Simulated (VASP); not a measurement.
# Geometry relaxation of AlN

AlN (4 atoms in the cell), computed with Kohn-Sham DFT of a periodic cell, r2SCAN with rVV10, VASP PAW PBE potentials, recommended (VASP 6.6.1).

The structure derives from a Materials Project entry. The run did not end well. It belongs to a series of runs on one base structure; here: atoms moved at random by about 0.05 A.

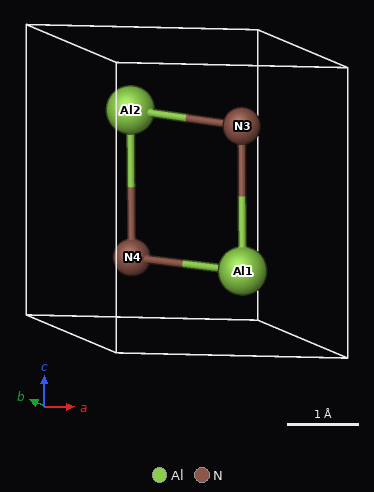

*The structure as given in the input (ball-and-stick view of the cell of the calculation, seen slightly off an axis; atoms are numbered from 1 in the order of the input).*

### What the run reported

| quantity | value |
| --- | --- |
| outcome | stopped at the time limit |
| space group (tolerance 0.01 Å) | P1 (1) |
| hardware | 1 thread of AMD EPYC 7571, 176 GiB of memory available, shared host |
| wall time | 26 min |

The run was cut off by its time limit, so the output is incomplete.

### INCAR
```
PREC     = Accurate       # precision mode
ENCUT    = 520            # plane-wave cutoff, eV
EDIFF    = 1E-6           # SCF threshold, eV
ISMEAR   = 0              # smearing method
SIGMA    = 0.01           # smearing width, eV
LREAL    = False          # projectors in reciprocal space
LASPH    = True           # aspherical terms in the spheres
NELM     = 100            # most SCF steps
ALGO     = Normal         # electronic algorithm
ISIF     = 2              # what is computed and relaxed
LWAVE    = False          # write WAVECAR
LCHARG   = False          # write CHGCAR
METAGGA  = R2SCAN         # meta-GGA
LMIXTAU  = True         
LUSE_VDW = True         
IVDW_NL  = 2            
BPARAM   = 11.95        
CPARAM   = 0.0093       
IBRION   = 2              # ionic algorithm
NSW      = 60             # ionic steps
EDIFFG   = -0.01          # ionic threshold
```

### KPOINTS
```
Automatic mesh
0
Gamma
  9 9 7
```

### POSCAR
```
AlN
3.3121
    1.000004752815      0.000000000000      0.000000000000
   -0.500002376408      0.866029519851      0.000000000000
    0.000000000000      0.000000000000      1.264322635186
Al N
2 2
Direct
    0.6698750000      0.3198000000      0.2522210000
    0.3225800000      0.6714430000      0.7545390000
    0.6734740000      0.3386690000      0.7491070000
    0.3320150000      0.6802010000      0.2459270000
```

Launched with:
```bash
cat potpaw_PBE.64/Al/POTCAR potpaw_PBE.64/N/POTCAR > POTCAR
mpirun -np 1 vasp_std > vasp.out
```

### OSZICAR
```
N       E                     dE             d eps       ncg     rms          rms(c)
DAV:   1     0.458177351539E+02    0.45818E+02   -0.79699E+03  6824   0.125E+03
DAV:   2    -0.416164247571E+02   -0.87434E+02   -0.79710E+02  9960   0.235E+02
DAV:   3    -0.459176080462E+02   -0.43012E+01   -0.42758E+01  8880   0.568E+01
DAV:   4    -0.459572355477E+02   -0.39628E-01   -0.39613E-01  7988   0.617E+00
DAV:   5    -0.459578539323E+02   -0.61838E-03   -0.61835E-03  8680   0.789E-01    0.120E+01
DAV:   6    -0.375027621153E+02    0.84551E+01   -0.12816E+01  8280   0.273E+01    0.528E+00
DAV:   7    -0.371587743460E+02    0.34399E+00   -0.73511E-01  7260   0.889E+00    0.295E+00
DAV:   8    -0.390144846155E+02   -0.18557E+01   -0.14709E+00  8420   0.106E+01    0.222E+00
DAV:   9    -0.373212799373E+02    0.16932E+01   -0.10023E+00  6928   0.974E+00    0.492E-01
DAV:  10    -0.374935157001E+02   -0.17224E+00   -0.57119E-02  7388   0.267E+00    0.463E-01
DAV:  11    -0.374912173482E+02    0.22984E-02   -0.10304E-02  8096   0.108E+00    0.442E-01
DAV:  12    -0.375284907500E+02   -0.37273E-01   -0.47506E-03  6916   0.835E-01    0.270E-01
DAV:  13    -0.375378719204E+02   -0.93812E-02   -0.84799E-03  7592   0.880E-01    0.918E-02
DAV:  14    -0.375376339924E+02    0.23793E-03   -0.23678E-04  7716   0.189E-01    0.102E-01
DAV:  15    -0.375381264145E+02   -0.49242E-03   -0.30801E-04  7732   0.196E-01    0.653E-02
DAV:  16    -0.375381652834E+02   -0.38869E-04   -0.97595E-05  8648   0.947E-02    0.109E-02
DAV:  17    -0.375381653266E+02   -0.43221E-07   -0.60492E-06  7812   0.279E-02
   1 F= -.37538165E+02 E0= -.37538165E+02  d E =-.375382E+02
       N       E                     dE             d eps       ncg     rms          rms(c)
DAV:   1    -0.376152096845E+02   -0.77044E-01   -0.27582E+01  6908   0.494E+01    0.927E-01
DAV:   2    -0.376336263991E+02   -0.18417E-01   -0.48733E-01  8812   0.630E+00
```

### Parts of OUTCAR
```
PREC = Accurate
   ENCUT = 520
   EDIFF = 1E-6
   ISMEAR = 0
   LREAL = False
   LASPH = True
   NELM = 100
   ISIF = 2
   METAGGA = R2SCAN
   IVDW_NL = 2
   BPARAM = 11.95
   IBRION = 2
   NSW = 60
   EDIFFG = -0.01

 ion  position               nearest neighbor table
   1  0.670  0.320  0.252-   4 1.84   4 1.90   4 2.00   3 2.08   3 2.11   2 2.79   2 2.80   2 2.81
                             2 2.82   2 2.89   2 2.91
   2  0.323  0.671  0.755-   3 1.86   3 1.91   3 1.96   4 2.06   4 2.13   1 2.79   1 2.80   1 2.81
                             1 2.82   1 2.89   1 2.91
   3  0.673  0.339  0.749-   2 1.86   2 1.91   2 1.96   1 2.08   1 2.11
   4  0.332  0.680  0.246-   1 1.84   1 1.90   1 2.00   2 2.06   2 2.13

  LATTYP: Found a hexagonal cell.
 ALAT       =     3.3121157418
 C/A-ratio  =     1.2643166261

  Lattice vectors:

 A1 = (   3.3121157418,   0.0000000000,   0.0000000000)
 A2 = (  -1.6560578709,   2.8683763727,   0.0000000000)
 A3 = (   0.0000000000,   0.0000000000,   4.1875630000)

Analysis of symmetry for initial positions (statically):
=====================================================================
 Subroutine PRICEL returns:
 Original cell was already a primitive cell.

 Routine SETGRP: Setting up the symmetry group for a
 hexagonal supercell.

 Subroutine GETGRP returns: Found  1 space group operations
 (whereof  1 operations were pure point group operations)
 out of a pool of 24 trial point group operations.

The static configuration has the point symmetry C_1 .

Analysis of symmetry for dynamics (positions and initial velocities):
=====================================================================
 Subroutine PRICEL returns:
 Original cell was already a primitive cell.

 Routine SETGRP: Setting up the symmetry group for a
 hexagonal supercell.

 Subroutine GETGRP returns: Found  1 space group operations
 (whereof  1 operations were pure point group operations)
 out of a pool of 24 trial point group operations.

The dynamic configuration has the point symmetry C_1 .

 Subroutine INISYM returns: Found  1 space group operations
 (whereof  1 operations are pure point group operations),
 and found     1 'primitive' translations

----------------------------------------------------------------------------------------

                                     Primitive cell

  volume of cell :      39.7835

  direct lattice vectors                    reciprocal lattice vectors
     3.312115742  0.000000000  0.000000000     0.301921816  0.174314642  0.000000000
    -1.656057871  2.868376373  0.000000000     0.000000000  0.348629284  0.000000000
     0.000000000  0.000000000  4.187563000     0.000000000  0.000000000  0.238802377

  length of vectors
     3.312115742  3.312115742  4.187563000     0.348629284  0.348629284  0.238802377

  position of ions in fractional coordinates (direct lattice)
     0.669875000  0.319800000  0.252221000
     0.322580000  0.671443000  0.754539000
     0.673474000  0.338669000  0.749107000
     0.332015000  0.680201000  0.245927000

  ion indices of the primitive-cell ions
   primitive index   ion index
                 1           1
                 2           2
                 3           3
                 4           4

----------------------------------------------------------------------------------------

 KPOINTS: Automatic mesh

Automatic generation of k-mesh.
 Grid dimensions read from file:
 generate k-points for:    9    9    7

 Generating k-lattice:

  Cartesian coordinates                     Fractional coordinates (reciprocal lattice)
     0.033546868  0.019368294  0.000000000     0.111111111  0.000000000  0.000000000
     0.000000000  0.038736587  0.000000000     0.000000000  0.111111111  0.000000000
     0.000000000  0.000000000  0.034114625     0.000000000  0.000000000  0.142857143

  Length of vectors
     0.038736587  0.038736587  0.034114625

  Shift w.r.t. Gamma in fractional coordinates (k-lattice)
     0.000000000  0.000000000  0.000000000

 Subroutine IBZKPT returns following result:
 ===========================================

 Found    284 irreducible k-points:

 Following reciprocal coordinates:
            Coordinates               Weight
  0.000000  0.000000  0.000000      1.000000
  0.111111  0.000000  0.000000      2.000000
  0.000000  0.111111  0.000000      2.000000
 -0.111111  0.111111  0.000000      2.000000
  0.222222  0.000000  0.000000      2.000000
  0.000000  0.222222  0.000000      2.000000
 -0.222222  0.222222  0.000000      2.000000
  0.333333  0.000000  0.000000      2.000000
  0.000000  0.333333  0.000000      2.000000
 -0.333333  0.333333  0.000000      2.000000
  0.444444  0.000000  0.000000      2.000000
  0.000000  0.444444  0.000000      2.000000
 -0.444444  0.444444  0.000000      2.000000
  0.111111  0.111111  0.000000      2.000000
 -0.111111  0.222222  0.000000      2.000000
 -0.222222  0.111111  0.000000      2.000000
  0.222222  0.111111  0.000000      2.000000
 -0.111111  0.333333  0.000000      2.000000
 -0.333333  0.222222  0.000000      2.000000
 -0.222222  0.333333  0.000000      2.000000
  0.111111  0.222222  0.000000      2.000000
  0.333333 -0.111111  0.000000      2.000000
  0.333333  0.111111  0.000000      2.000000
 -0.111111  0.444444  0.000000      2.000000
 [... further k-points ...]
   k-points           NKPTS =    284   k-points in BZ     NKDIM =    284   number of bands    NBANDS=     12
   number of dos      NEDOS =    301   number of ions     NIONS =      4
   total plane-waves  NPLWV =  25088
   dimension x,y,z NGX =    28 NGY =   28 NGZ =   32
   dimension x,y,z NGXF=    56 NGYF=   56 NGZF=   64
   ions per type =               2   2
   NGX,Y,Z   is equivalent  to a cutoff of  14.05, 14.05, 12.70 a.u.
   NGXF,Y,Z  is equivalent  to a cutoff of  28.11, 28.11, 25.41 a.u.
 SYSTEM =  unknown system
   PREC   = accura    normal or accurate (medium, high low for compatibility)
   ISTART =      0    job   : 0-new  1-cont  2-samecut
   ICHARG =      2    charge: 1-file 2-atom 10-const
   ISPIN  =      1    spin polarized calculation?
   LNONCOLLINEAR =      F non collinear calculations
   LSORBIT =      F    spin-orbit coupling
   LASPH  =      T    aspherical Exc in radial PAW
   ENCUT  =  520.0 eV  38.22 Ry    6.18 a.u.   6.16  6.16  7.79*2*pi/ulx,y,z
   NELM   =    100;   NELMIN=  2; NELMDL= -5     # of ELM steps
   EDIFF  = 0.1E-05   stopping-criterion for ELM
   LREAL  =      F    real-space projection
   EDIFFG = -.1E-01   stopping-criterion for IOM
   NSW    =     60    number of steps for IOM
   IBRION =      2    ionic relax: 0-MD 1-quasi-New 2-CG
   NFREE  =      1    steps in history (QN), initial steepest desc. (CG)
   ISIF   =      2    stress and relaxation
   ISYM   =      2    0-nonsym 1-usesym 2-fastsym
   POTIM  = 0.5000    time-step for ionic-motion
   TEBEG  =    0.0;   TEEND  =   0.0 temperature during run
   PSTRESS=    0.0 pullay stress
   NELECT =      16.0000    total number of electrons
   NUPDOWN=      -1.0000    fix difference up-down
   EMIN   =  10.00;   EMAX   =-10.00  energy-range for DOS
   EFERMI =   0.00;   METHOD = LEGACY
   ISMEAR =     0;   SIGMA  =   0.01  broadening in eV -4-tet -1-fermi 0-gaus
   EFERMI_NEDOS =   21; number of points for ismear=-14 and -15
   IALGO  =     38    algorithm
   IMIX   =      4    mixing-type and parameters
     AMIX     =   0.40;   BMIX     =  1.00
     AMIX_MAG =   1.60;   BMIX_MAG =  1.00
  volume/ion in A,a.u.               =       9.95        67.12
  Fermi-wavevector in a.u.,A,eV,Ry     =   1.208409  2.283561 19.867927  1.460251
  Thomas-Fermi vector in A             =   2.344017
   LORBIT       =      0    0 simple, 1 ext, 2 COOP (PROOUT), +10 PAW based schemes
   METAGGA = R2SCAN    functional components
   LHFCALC =     F    Hartree Fock is set to
   AEXX    =    0.0000 exact exchange contribution
   IVDW_NL    =     2    kernel type
   BPARAM     =11.9500
   IVDW    =     0    specifies the selected vdW correction
   LEPSILON=     F    determine dielectric tensor
   LRPA    =     F    only Hartree local field effects (RPA)
 conjugate gradient relaxation of ions
 non-spin polarized calculation
 Gauss-broadening in eV      SIGMA  =   0.01
  energy-cutoff  :      520.00
  volume of cell :       39.78
 maximum number of plane-waves:      1090
 NGX is ok and might be reduce to    28
   NGX = 13   NGY = 13   NGZ = 15

--------------------------------------- Ionic step        1  -------------------------------------------

 number of electron      15.9999999 magnetization

 Free energy of the ion-electron system (eV)
  ---------------------------------------------------
  ext. energy  EPLUGINS =         0.00000000
  ---------------------------------------------------
  free energy    TOTEN  =       -37.53816533 eV

  energy without entropy =      -37.53816533  energy(sigma->0) =      -37.53816533

 E-fermi :   7.8820     XC(G=0): -11.7312     alpha+bet :-16.7077

 val. band max:        7.7437928788   @ k =   0.0000   0.0000   0.0000
 cond. band min:      11.5467072183   @ k =   0.0000   0.0000   0.0000
 fundamental gap:      3.8029143395
 Fermi energy:         7.8819742289

 k-point     1 :       0.0000    0.0000    0.0000
  band No.  band energies     occupation
      1      -9.9119      2.00000
      2      -6.2934      2.00000
      3       0.6747      2.00000
      4       4.1237      2.00000
      5       4.5555      2.00000
      6       5.9740      2.00000
      7       6.1169      2.00000
      8       7.7438      2.00000
      9      11.5467      0.00000
     10      12.9059      0.00000
     11      16.7525      0.00000
     12      16.7910      0.00000

 k-point     2 :       0.1111    0.0000    0.0000
  band No.  band energies     occupation
      1      -9.7701      2.00000
      2      -6.2944      2.00000
      3       0.8315      2.00000
      4       3.7146      2.00000
      5       4.2893      2.00000
      6       5.5142      2.00000
      7       6.1677      2.00000
      8       7.4914      2.00000
      9      12.1584      0.00000
     10      13.4221      0.00000
     11      16.2056      0.00000
     12      17.1779      0.00000

 k-point     3 :       0.0000    0.1111    0.0000
  band No.  band energies     occupation
      1      -9.7699      2.00000
      2      -6.2946      2.00000
      3       0.8317      2.00000
      4       3.7125      2.00000
      5       4.2936      2.00000
      6       5.5029      2.00000
      7       6.1788      2.00000
      8       7.4903      2.00000
      9      12.1567      0.00000
     10      13.4196      0.00000
     11      16.2343      0.00000
     12      17.1507      0.00000

 k-point     4 :      -0.1111    0.1111    0.0000
  band No.  band energies     occupation
      1      -9.7738      2.00000
      2      -6.2889      2.00000
      3       0.8268      2.00000
      4       3.9270      2.00000
      5       4.0191      2.00000
      6       5.6640      2.00000
      7       6.0275      2.00000
      8       7.5181      2.00000
      9      12.2151      0.00000
     10      13.4547      0.00000
     11      16.1888      0.00000
     12      17.1596      0.00000

 k-point     5 :       0.2222    0.0000    0.0000
  band No.  band energies     occupation
      1      -9.3635      2.00000
      2      -6.3408      2.00000
      3       1.2896      2.00000
      4       2.7277      2.00000
      5       3.8236      2.00000
      6       4.5933      2.00000
      7       6.2750      2.00000
      8       6.7930      2.00000
      9      13.0207      0.00000
     10      14.3011      0.00000
     11      16.0648      0.00000
     12      17.6507      0.00000

 [... the levels of 18 k-points are left out ...]

 k-point    24 :      -0.1111    0.4444    0.0000
  band No.  band energies     occupation
      1      -8.3626      2.00000
      2      -6.7195      2.00000
      3       1.4288      2.00000
      4       2.4931      2.00000
      5       2.9328      2.00000
      6       3.7051      2.00000
      7       5.2402      2.00000
      8       6.0334      2.00000
      9      12.9788      0.00000
     10      15.1324      0.00000
     11      15.8961      0.00000
     12      17.1487      0.00000

 [... further k-points ...]

------------------------ aborting loop because EDIFF is reached ----------------------------------------

  FORCE on cell =-STRESS in cart. coord.  units (eV):
  Direction    XX          YY          ZZ          XY          YZ          ZX
  --------------------------------------------------------------------------------------
  -------------------------------------------------------------------------------------
  Total       -2.0164911     -0.2615924     -1.5674617      1.2531500      0.0198115      0.0012391
  in kB      -81.2089516    -10.5349538    -63.1254550     50.4673678      0.7978570      0.0499034
  external PRESSURE =     -51.6231202 kB  Pullay stress =       0.0000000 kB

 VOLUME and BASIS-vectors are now :
 -----------------------------------------------------------------------------
  energy-cutoff  :      520.00
  volume of cell :       39.78
      direct lattice vectors                 reciprocal lattice vectors
     3.312115742  0.000000000  0.000000000     0.301921816  0.174314642  0.000000000
    -1.656057871  2.868376373  0.000000000     0.000000000  0.348629284  0.000000000
     0.000000000  0.000000000  4.187563000     0.000000000  0.000000000  0.238802377

 POSITION                                       TOTAL-FORCE (eV/Angst)
 -----------------------------------------------------------------------------------
      1.68910      0.91731      1.05619        -0.707848      1.301111      0.029087
     -0.04353      1.92595      3.15968         0.897571      0.092640     -0.078696
      1.66977      0.97143      3.13693        -0.791680     -0.184340     -0.112321
     -0.02678      1.95107      1.02983         0.601957     -1.209410      0.161930
 -----------------------------------------------------------------------------------
    total drift:                               -0.003962     -0.005787      0.015597

  FREE ENERGIE OF THE ION-ELECTRON SYSTEM (eV)
  ---------------------------------------------------
  free  energy   TOTEN  =       -37.5381653266 eV

  energy  without entropy=      -37.5381653266  energy(sigma->0) =      -37.53816533

--------------------------------------- Ionic step        2  -------------------------------------------

 number of electron      15.9999998 magnetization

 Free energy of the ion-electron system (eV)
  ---------------------------------------------------
  ext. energy  EPLUGINS =         0.00000000
  ---------------------------------------------------
  free energy    TOTEN  =       -37.61520968 eV

  energy without entropy =      -37.61520968  energy(sigma->0) =      -37.61520968
```
